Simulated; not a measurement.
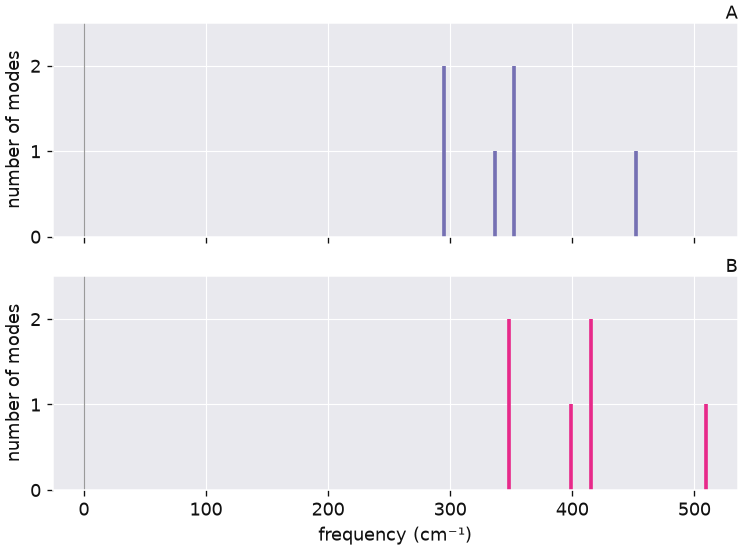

The figure compares two calculations of the zone-centre optical phonon frequencies (the three acoustic modes are left out). The first is for Si₂Mo, space group I4/mmm (No. 139).

Structure:
```
Si Mo
1.0
    -1.52632    1.52632    3.77810
     1.52632   -1.52632    3.77810
     1.52632    1.52632   -3.77810
Si Mo
2 1
Cartesian
  0.0000 0.0000 2.5192
  0.0000 0.0000 5.0370
  0.0000 0.0000 0.0000
```

Computed with an electronic-structure code: harmonic phonon frequencies at the zone centre with atoms at rest in the given cell, without the long-range term of polar modes, the three translations left out, imaginary frequencies are negative; plane waves with PAW datasets, Γ-centred k mesh. Level: PBEsol, no spin polarisation.

wave cutoff 420 eV; k mesh 20×20×20; occupations Fermi–Dirac; smearing width 0.15 eV; pressure 35 GPa; phonon method linear response.

In the second, the cell is expanded by 9.7 % in volume, to 12.88 Å³/atom, with shape and atoms relaxed (pressure 7 GPa against 35). The second calculation uses k mesh 18×18×18.

> Which of A and B is the second calculation, and what did the change do?

A. The highest mode falls from 509.9 to 452.5 cm⁻¹ (−11 %) and the lowest optical mode falls from 348.3 to 295.0 cm⁻¹ (−15 %). The shift of the highest mode amounts to a Grüneisen parameter of 1.29.

For both, limits of the calculation: metal sensitive to the k mesh.

Cost: of two timed runs behind this (PBEsol phonon), the shorter took 3.3 min of wall time and the longer 4.4 min, on one thread of Arm Neoverse V2. Launch command: `dft run input.yaml --threads 1 --pin off --max-ram 3072MiB --backend cpu --events-out ev --progress --plain --runs-dir out`. The hosts were shared with other jobs. The program was a development build.
